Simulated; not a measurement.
GaN: geometry relaxation (part 1 of 2)

GaN (P6₃mc, 4 atoms in the cell), computed with DFT, PBEsol, plane waves, PAW, no spin polarisation.

The structure derives from an entry of the Crystallography Open Database. Some settings of this run were made unusual or wrong on purpose. Figures and captions count atoms from 1; the log counts them from 0 in places.

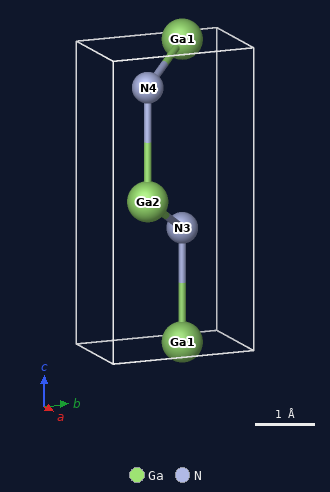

Fig. 1: The structure as given in the input (ball-and-stick view of the cell of the calculation, seen slightly off an axis; atoms are numbered from 1 in the order of the input). Near neighbours in the crystal (not all of them lie inside the picture): Ga has 4 N at 1.97 to 1.98 Å; N has 4 Ga at 1.97 to 1.98 Å.

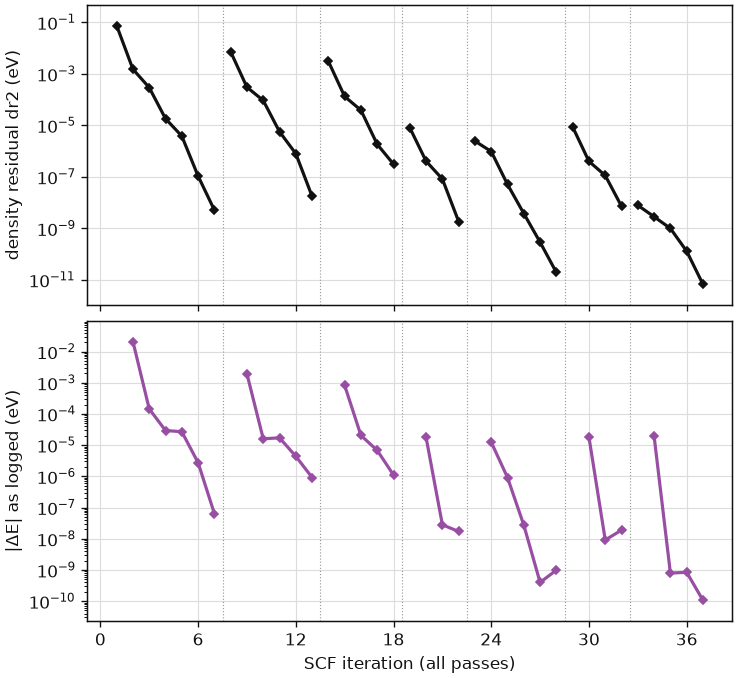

Fig. 2: Convergence of the self-consistent field: density residual dr2 and size of the energy change against the SCF iteration. The dotted lines part the SCF passes of the relaxation: geometry steps, rejected trials and re-solves on a re-selected basis. The 7 passes take 4 to 7 iterations each, 37 in all.

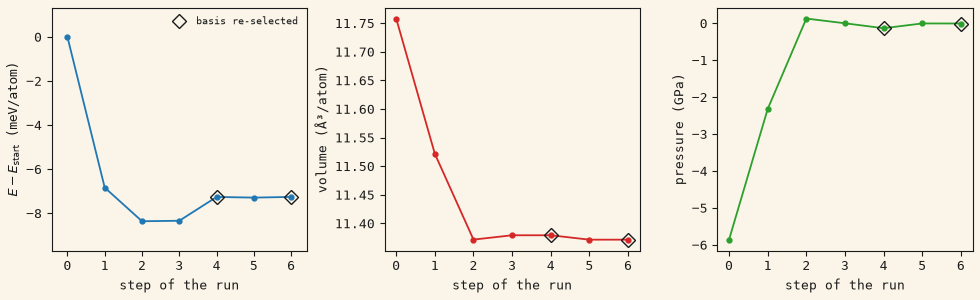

Fig. 3: Progress of the relaxation, step by step (the first geometry is step 0 here and step 1 in the log).

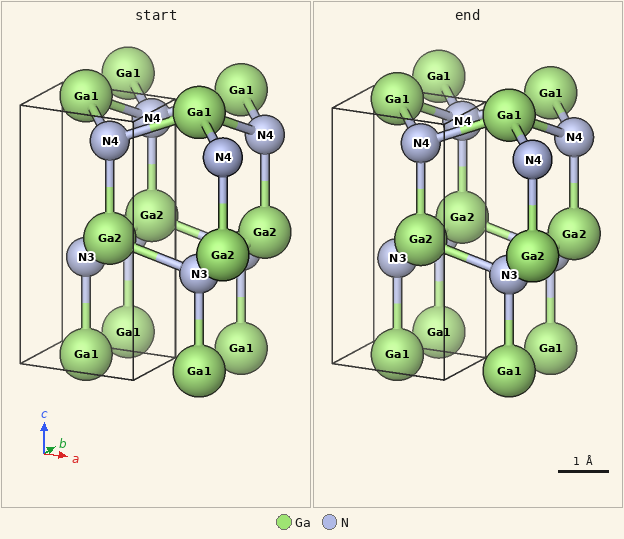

Fig. 4: Before (left) and after (right) the relaxation, at one scale (ball-and-stick view of the cell of the calculation, repeated 2 × 2 × 1, seen slightly off an axis). No atom moves by more than 0.005 Å relative to the cell. Cell: a = b 3.218 → 3.183 Å (−1.1 %), c 5.243 → 5.186 Å (−1.1 %). Volume −3.3 %. Distances before and after: Ga1–N3 1.975 → 1.953 Å, Ga1–N4 1.967 → 1.946 Å. The space group stays P6_3mc (No. 186). Over 4 geometry steps the energy falls by 7.3 meV per atom. Largest force component: 0.00043 eV/Å at the start, under 0.0001 eV/Å at the end. The pressure goes from −5.86 to 0.00 GPa. The energy change given includes the shifts at the re-selections in mid-walk, which come without any move. A last SCF at the same geometry on a re-selected plane-wave basis shifts the energy by +0.0 meV per atom. (Atoms are counted from 1 in the order of the input.)

These pictures come from the run below.

## Input file
```yaml
crystal:
  lattice:
    - [3.218428925, 0.0, 0.0]
    - [-1.6092144625, 2.7872412093, 0.0]
    - [0.0, 0.0, 5.2430304918]
  atoms:
    - { symbol: Ga, position: [0.3333333333, 0.6666666667, -0.0008683122] }
    - { symbol: Ga, position: [0.6666666667, 0.3333333333, 0.4991316878] }
    - { symbol: "N", position: [0.3333333333, 0.6666666667, 0.3758683122] }
    - { symbol: "N", position: [0.6666666667, 0.3333333333, 0.8758683122] }
basis:
  ecutwfc: 420
kpoints:
  mp_grid: { grid: [12, 12, 6] }
hamiltonian:
  xc: pbesol
scf:
  occupations: { method: gaussian, width: 0.02 }
  max_iter: 100
output:
  forces: true
  eigenvalues: true
  stress: true
relax:
  adjacent_minimum: "off"
  f_tol: 0.005
  max_steps: 50
  cell: { stress_tol: 0.05 }
  max_displacement: 5.0
```

Launched with:
```bash
dft run input.yaml --threads 1 --pin off --max-ram 2560MiB --backend cpu --events-out ev --progress --plain --runs-dir out
```

## Output
```
The last accepted step is kept in [file] (removed where the run ends without a failure and the disk answers)
Engine: dft, x86_64-unknown-linux-gnu
Pseudopotentials: kind: paw
Pseudopotential: Ga, paw, valence charge 13, recommended cutoff 420 eV (normal), Ga.paw
Pseudopotential: N, paw, valence charge 5, recommended cutoff 420 eV (normal), N.paw
Functional definition: PBEsol
  exchange = pbesol_x
  correlation = pbesol_c
Crystal: 4 atoms, lattice volume = 47.033 Å³
Basis set: ecut = 420 eV, 941 PW (Γ), exchange–correlation on 48×48×72 points (8 copies of the dense FFT grid, shifted against one another)
Bands: 22, of which v1, the nominal top of the filled ones, is band 18 counted from 1 (17 counted from 0)
Symmetry: 12 space group operations
Space group: P63mc (ITA 186), of the structure as read, at distance tolerance 3.6e-5 Å
k-points: 76 of 864 (time reversal used)
Non-local potential: Ga, projectors of the file, l = 0: 2, l = 1: 2, l = 2: 3, l = 3: 1
Non-local potential: N, projectors of the file, l = 0: 2, l = 1: 2, l = 2: 1
PAW form: soft (Blöchl's): semilocal exchange-correlation on the pseudo side does not see the compensation charge
PAW frozen core: Ga, regenerated for the run's functional, and the local potential with it (the file was generated under x = pbe(κ = 0.804, μ = 0.2195149727645171), c = pbe(β = 0.06672455060314922))
PAW frozen core: N, regenerated for the run's functional, and the local potential with it (the file was generated under x = pbe(κ = 0.804, μ = 0.2195149727645171), c = pbe(β = 0.06672455060314922))
PAW one-centre angular grid: Ga, 590 points (default); XC on 64 Gauss nodes
PAW one-centre angular grid: N, 110 points (default); XC on 64 Gauss nodes
Initial density: superposition of atomic densities (neutral atoms: chi_scale 0, normalization atom), corrected by the library's trained network
Initial wavefunctions: pseudopotential atomic-orbital guess
Functional: x = pbesol(κ = 0.804, μ = 0.12345679012345678), c = pbesol(β = 0.046)
SCF iter   1: F=—  HF=-8245.686178 eV  |F-HF|=—  |Δ(HF+E_count)|=         —  Δρ=1.27e-2  dr2=7.50e-2  ethr=1.77e-3  ⟨swp⟩=5.3  Hψ=6876  notcnv=0
preconditioner: auto → Resta (q_TF=auto, 2.609 Å⁻¹)  ε∞=5.0  [insulator: Δε(μ)=1.560 eV  Ē_g=16.270 eV  σ=0.020 eV  W_gap=1.00  n_scr=22 (ndim 8)  ℏωp=32.5 eV  f_vac=0.011  D(μ)=0.00/eV (n_scr^D=0)  ε∞_Penn≈5.0]
SCF iter   2: F=—  HF=-8245.665249 eV  |F-HF|=—  |Δ(HF+E_count)|=   2.09e-2  Δρ=1.80e-3  dr2=1.51e-3  ethr=2.08e-4  ⟨swp⟩=2.1  Hψ=2893  notcnv=0
SCF iter   3: F=—  HF=-8245.665104 eV  |F-HF|=—  |Δ(HF+E_count)|=   1.45e-4  Δρ=8.98e-4  dr2=2.93e-4  ethr=4.19e-6  ⟨swp⟩=2.5  Hψ=2520  notcnv=0
SCF iter   4: F=—  HF=-8245.665133 eV  |F-HF|=—  |Δ(HF+E_count)|=   2.94e-5  Δρ=1.90e-4  dr2=1.82e-5  ethr=8.14e-7  ⟨swp⟩=2.1  Hψ=3061  notcnv=0
SCF iter   5: F=—  HF=-8245.665107 eV  |F-HF|=—  |Δ(HF+E_count)|=   2.69e-5  Δρ=1.12e-4  dr2=3.84e-6  ethr=5.06e-8  ⟨swp⟩=2.0  Hψ=3030  notcnv=0
SCF iter   6: F=—  HF=-8245.665109 eV  |F-HF|=—  |Δ(HF+E_count)|=   2.75e-6  Δρ=1.70e-5  dr2=1.08e-7  ethr=1.07e-8  ⟨swp⟩=2.6  Hψ=3038  notcnv=0
SCF iter   7: F=-8245.665109 eV  HF=-8245.665109 eV  |F-HF|=7.05e-9  |Δ(HF+E_count)|=   6.40e-8  Δρ=3.49e-6  dr2=5.14e-9  ethr=2.78e-10  ⟨swp⟩=4.0  Hψ=5241  notcnv=0
SCF 1 converged in 7 iterations: F = -8245.665109 eV  dr2 = 5.14e-9
  greatest PAW one-centre occupation: 0.995 electrons in one spin orbital (limit 2), on the Ga atom at site 1 (counted from 0), in its partial waves of l = 2
relax step   1: F+E_penalty+E_count = -8245.66510938 eV  Δ(F+E_penalty+E_count) = +0.000e0 eV  max|allowed force component| = 4.339e-4 eV/Å  Δτ_max = 0.0000 Å  P = -5.858 GPa  Ω = 47.033 Å³  (7 SCF iters, dr2 threshold 1.00e-7 eV, accepted)
Crystal: 4 atoms, lattice volume = 46.087 Å³
Basis set: ecut = 420 eV, 917 PW (Γ), exchange–correlation on 48×48×72 points (8 copies of the dense FFT grid, shifted against one another)
Initial density: handed on by an earlier stage of this run
Initial wavefunctions: those handed on with the density
iter 1 solved again at ethr=1.95e-5 eV; its pass at ethr=3.10e-3 eV (dr2=7.02e-3 eV) is discarded
SCF iter   1: F=—  HF=-8245.694369 eV  |F-HF|=—  |Δ(HF+E_count)|=         —  Δρ=3.73e-3  dr2=7.22e-3  ethr=1.95e-5  ⟨swp⟩=1.0  Hψ=8509  notcnv=0
preconditioner: auto → Resta (q_TF=auto, 2.618 Å⁻¹)  ε∞=5.0  [insulator: Δε(μ)=1.819 eV  Ē_g=16.435 eV  σ=0.020 eV  W_gap=1.00  n_scr=22 (ndim 8)  ℏωp=32.8 eV  f_vac=0.006  D(μ)=0.00/eV (n_scr^D=0)  ε∞_Penn≈5.0]
SCF iter   2: F=—  HF=-8245.692450 eV  |F-HF|=—  |Δ(HF+E_count)|=   1.92e-3  Δρ=7.94e-4  dr2=3.03e-4  ethr=1.95e-5  ⟨swp⟩=2.0  Hψ=2431  notcnv=0
SCF iter   3: F=—  HF=-8245.692434 eV  |F-HF|=—  |Δ(HF+E_count)|=   1.60e-5  Δρ=4.76e-4  dr2=9.23e-5  ethr=8.41e-7  ⟨swp⟩=1.1  Hψ=1783  notcnv=0
SCF iter   4: F=—  HF=-8245.692451 eV  |F-HF|=—  |Δ(HF+E_count)|=   1.71e-5  Δρ=1.20e-4  dr2=5.67e-6  ethr=2.56e-7  ⟨swp⟩=2.1  Hψ=3053  notcnv=0
SCF iter   5: F=—  HF=-8245.692447 eV  |F-HF|=—  |Δ(HF+E_count)|=   4.39e-6  Δρ=5.21e-5  dr2=7.98e-7  ethr=1.58e-8  ⟨swp⟩=2.0  Hψ=3030  notcnv=0
SCF iter   6: F=-8245.692448 eV  HF=-8245.692448 eV  |F-HF|=1.82e-8  |Δ(HF+E_count)|=   9.16e-7  Δρ=6.84e-6  dr2=1.76e-8  ethr=1.11e-9  ⟨swp⟩=5.0  Hψ=7356  notcnv=0
SCF 2 converged in 6 iterations: F = -8245.692448 eV  dr2 = 1.76e-8
  greatest PAW one-centre occupation: 0.995 electrons in one spin orbital (limit 2), on the Ga atom at site 0 (counted from 0), in its partial waves of l = 2
relax step   2: F+E_penalty+E_count = -8245.69244781 eV  Δ(F+E_penalty+E_count) = -2.734e-2 eV  max|allowed force component| = 2.643e-3 eV/Å  Δτ_max = 0.0001 Å  P = -2.320 GPa  Ω = 46.087 Å³  energy of the carried Pulay correction = +3.020e-3 eV  (6 SCF iters, dr2 threshold 4.00e-7 eV, accepted)
Crystal: 4 atoms, lattice volume = 45.487 Å³
Basis set: ecut = 420 eV, 893 PW (Γ), exchange–correlation on 48×48×72 points (8 copies of the dense FFT grid, shifted against one another)
iter 1 solved again at ethr=8.37e-6 eV; its pass at ethr=3.10e-3 eV (dr2=3.01e-3 eV) is discarded
SCF iter   1: F=—  HF=-8245.699388 eV  |F-HF|=—  |Δ(HF+E_count)|=         —  Δρ=2.46e-3  dr2=3.07e-3  ethr=8.37e-6  ⟨swp⟩=2.2  Hψ=8157  notcnv=0
preconditioner: auto → Resta (q_TF=auto, 2.624 Å⁻¹)  ε∞=5.0  [insulator: Δε(μ)=1.894 eV  Ē_g=16.524 eV  σ=0.020 eV  W_gap=1.00  n_scr=22 (ndim 8)  ℏωp=33.0 eV  f_vac=0.006  D(μ)=0.00/eV (n_scr^D=0)  ε∞_Penn≈5.0]
SCF iter   2: F=—  HF=-8245.698565 eV  |F-HF|=—  |Δ(HF+E_count)|=   8.23e-4  Δρ=5.25e-4  dr2=1.32e-4  ethr=8.37e-6  ⟨swp⟩=2.0  Hψ=2425  notcnv=0
SCF iter   3: F=—  HF=-8245.698545 eV  |F-HF|=—  |Δ(HF+E_count)|=   2.04e-5  Δρ=3.12e-4  dr2=3.86e-5  ethr=3.67e-7  ⟨swp⟩=1.2  Hψ=1913  notcnv=0
SCF iter   4: F=—  HF=-8245.698552 eV  |F-HF|=—  |Δ(HF+E_count)|=   6.76e-6  Δρ=6.80e-5  dr2=1.83e-6  ethr=1.07e-7  ⟨swp⟩=2.0  Hψ=3041  notcnv=0
SCF iter   5: F=-8245.698551 eV  HF=-8245.698551 eV  |F-HF|=2.69e-7  |Δ(HF+E_count)|=   1.10e-6  Δρ=3.24e-5  dr2=3.11e-7  ethr=1.11e-9  ⟨swp⟩=5.4  Hψ=7640  notcnv=0
SCF 3 converged in 5 iterations: F = -8245.698551 eV  dr2 = 3.11e-7
relax step   3: F+E_penalty+E_count = -8245.69855081 eV  Δ(F+E_penalty+E_count) = -6.103e-3 eV  max|allowed force component| = 2.987e-3 eV/Å  Δτ_max = 0.0003 Å  P = +0.130 GPa  Ω = 45.487 Å³  energy of the carried Pulay correction = +4.966e-3 eV  (5 SCF iters, dr2 threshold 4.00e-7 eV, accepted)
Crystal: 4 atoms, lattice volume = 45.518 Å³
iter 1 solved again at ethr=2.17e-8 eV; its pass at ethr=3.10e-3 eV (dr2=7.83e-6 eV) is discarded
SCF iter   1: F=—  HF=-8245.698482 eV  |F-HF|=—  |Δ(HF+E_count)|=         —  Δρ=1.34e-4  dr2=8.06e-6  ethr=2.17e-8  ⟨swp⟩=2.5  Hψ=8301  notcnv=0
preconditioner: auto → Resta (q_TF=auto, 2.624 Å⁻¹)  ε∞=5.0  [insulator: Δε(μ)=1.870 eV  Ē_g=16.517 eV  σ=0.020 eV  W_gap=1.00  n_scr=22 (ndim 8)  ℏωp=33.0 eV  f_vac=0.007  D(μ)=0.00/eV (n_scr^D=0)  ε∞_Penn≈5.0]
SCF iter   2: F=—  HF=-8245.698465 eV  |F-HF|=—  |Δ(HF+E_count)|=   1.76e-5  Δρ=3.97e-5  dr2=4.06e-7  ethr=2.17e-8  ⟨swp⟩=2.0  Hψ=2139  notcnv=0
SCF iter   3: F=—  HF=-8245.698465 eV  |F-HF|=—  |Δ(HF+E_count)|=   2.79e-8  Δρ=1.89e-5  dr2=8.24e-8  ethr=1.54e-10  ⟨swp⟩=4.1  Hψ=6083  notcnv=0
SCF iter   4: F=-8245.698465 eV  HF=-8245.698465 eV  |F-HF|=2.44e-9  |Δ(HF+E_count)|=   1.71e-8  Δρ=2.42e-6  dr2=1.84e-9  ethr=1.54e-10  ⟨swp⟩=5.0  Hψ=7149  notcnv=0
SCF 4 converged in 4 iterations: F = -8245.698465 eV  dr2 = 1.84e-9
relax step   4: F+E_penalty+E_count = -8245.69846472 eV  Δ(F+E_penalty+E_count) = +8.609e-5 eV  max|allowed force component| = 3.304e-3 eV/Å  Δτ_max = 0.0002 Å  P = +0.002 GPa  Ω = 45.518 Å³  energy of the carried Pulay correction = +4.867e-3 eV  (4 SCF iters, dr2 threshold 5.53e-8 eV, accepted)
Initial wavefunctions: pseudopotential atomic-orbital guess (no wavefunctions were taken with the density)
iter 1 solved again at ethr=2.17e-8 eV; its pass at ethr=3.10e-3 eV (dr2=7.80e-6 eV) is discarded
```

Run time: the run behind this (4 atoms in its input) took 58 s of wall time on one thread of Intel Xeon Platinum 8375C (Ice Lake), with a peak memory of 0.45 GiB. The host was shared with other jobs. The program was a development build.
